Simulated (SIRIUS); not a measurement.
## A series of single points on NbC

System: NbC (2 atoms in the cell).
Method: Kohn-Sham DFT of a periodic cell, PBE, dojo-sr-pbe-0.4.1-standard, no spin polarisation (SIRIUS 7.10.0).

The 7 runs differ only in the geometry, by an even scaling of the cell at fixed fractional positions. The structure derives from an entry of the Crystallography Open Database.

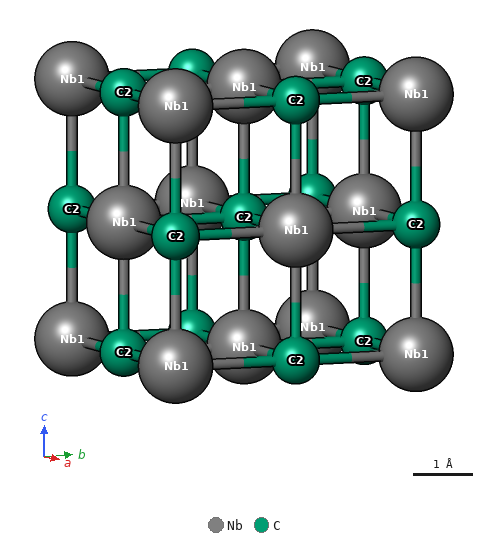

Figure 1. The structure of run 4 (ball-and-stick view of the cell 4 times as large as that of the calculation, set on its symmetry axes, seen slightly off an axis; atoms are numbered from 1 in the order of the input).

## Input of run 4
```
{
  "control": {
    "processing_unit": "cpu",
    "verbosity": 2,
    "num_bands_to_print": 16,
    "print_forces": true,
    "print_stress": true
  },
  "parameters": {
    "electronic_structure_method": "pseudopotential",
    "xc_functionals": ["XC_GGA_X_PBE", "XC_GGA_C_PBE"],
    "gk_cutoff": 9.1,
    "pw_cutoff": 18.2,
    "ngridk": [10, 10, 10],
    "shiftk": [0, 0, 0],
    "smearing": "fermi_dirac",
    "smearing_width": 0.0018374661,
    "num_bands": 16,
    "num_mag_dims": 0,
    "num_dft_iter": 100,
    "energy_tol": 1e-08,
    "density_tol": 1e-06
  },
  "iterative_solver": {
    "type": "davidson",
    "min_tolerance": 1e-10
  },
  "mixer": {
    "type": "anderson",
    "beta": 0.7,
    "max_history": 8
  },
  "settings": {
    "tol_ne": 1e-10
  },
  "unit_cell": {
    "lattice_vectors": [
      [0.0, 4.222687511783, 4.222687511783],
      [4.222687511783, 0.0, 4.222687511783],
      [4.222687511783, 4.222687511783, 0.0]
    ],
    "atom_coordinate_units": "lattice",
    "atom_types": ["Nb", "C"],
    "atom_files": {
      "C": "C.json",
      "Nb": "Nb.json"
    },
    "atoms": {
      "Nb": [
        [0.0, 0.0, 0.0]
      ],
      "C": [
        [0.5, 0.5, 0.5]
      ]
    }
  }
}
```

Command:
```bash
upf_to_json C.upf
upf_to_json Nb.upf
OMP_NUM_THREADS=1 sirius.scf --input=sirius.json --output=out.json --task=0
```

Lattice vectors (Å) and fractional positions of run 4:
```
   0.000000    2.234550    2.234550
   2.234550    0.000000    2.234550
   2.234550    2.234550    0.000000
Nb  0.000000  0.000000  0.000000
C   0.500000  0.500000  0.500000
```

Run 2 has the same physical settings and fractional positions; its lattice vectors (Å) are:
```
   0.000000    2.204350    2.204350
   2.204350    0.000000    2.204350
   2.204350    2.204350    0.000000
```

## Results, with one run withheld

```csv
run,volume per atom (Å³),"free energy per atom, from the lowest run given (meV)",pressure (GPa)
1,10.488,59.16,25.58
2,10.711,?,?
3,10.934,10.04,10.05
4,11.158,0.63,3.42
5,11.381,0.00,−2.56
6,11.604,7.29,−7.96
7,11.827,21.71,−12.82
```

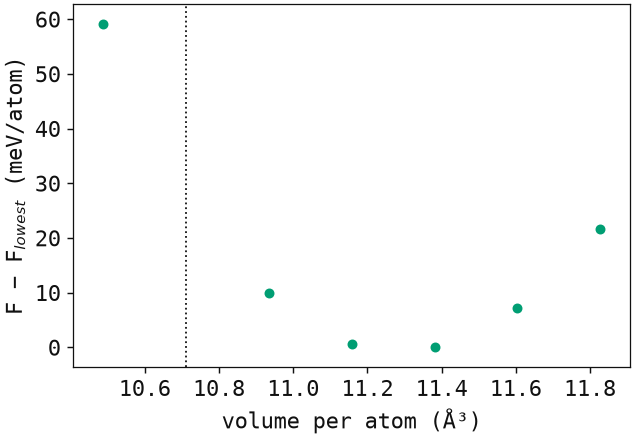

Figure 2. Free energy per atom of the runs given; the dotted line marks run 2.

What should run 2 give?

A cubic polynomial in V^(−2/3) (the Birch–Murnaghan form), fitted to the 6 runs given, misses them by at most 0.02 meV per atom. With x = V^(−2/3) − 0.19956 Å⁻², it reads F = −0.36668 + 960.73 x + 6.0276e+05 x² + 3.9114e+05 x³ (meV per atom). At run 2 it gives 29.20 meV per atom, and the run itself gives 29.20. The slope of the fit gives a pressure −dF/dV of 17.51 GPa there, and the run prints 17.41 GPa. The two needn't agree exactly: the fit is approximate, and the printed stress carries an error of its own. The fit has its minimum at 11.285 Å³ per atom, where V d²F/dV² gives 300 GPa: the bulk modulus at this level, since symmetry fixes the shape and the positions.

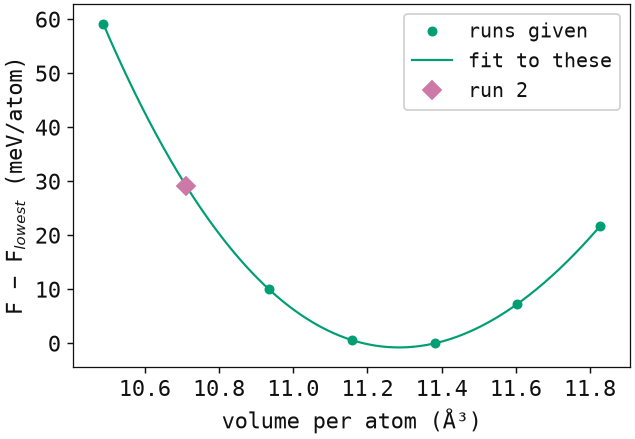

Figure 3. The fit and the withheld run.

## Some lines of the output (run 2)
```
[...]
[find] Efermi                         :       0.72746019
[find] Total energy                   :     -68.34791252 (Ha),    -136.69582504 (Ry)
[find] Free energy (E-TS)             :     -68.34801079 (Ha),    -136.69602157 (Ry)
[find] Efermi                         :       0.72745612
[find] Total energy                   :     -68.34791252 (Ha),    -136.69582505 (Ry)
[find] Efermi                         :       0.72745292
[find] Free energy (E-TS)             :     -68.34801079 (Ha),    -136.69602158 (Ry)
[find] Efermi                         :       0.72745350
[find] Efermi                         :       0.72745269
[find] Efermi                         :       0.72745322
[find] Efermi                         :       0.72745321
[find] Efermi                         :       0.72745315
[find] Efermi                         :       0.72745316
[find] Efermi                         :       0.72745317
```

Run times: 7 timed runs behind this (PBE single point; inputs of 2 atoms) took 35 to 45 s of wall time each (median 42 s), on one thread of Arm Neoverse V2. The hosts were shared with other jobs.
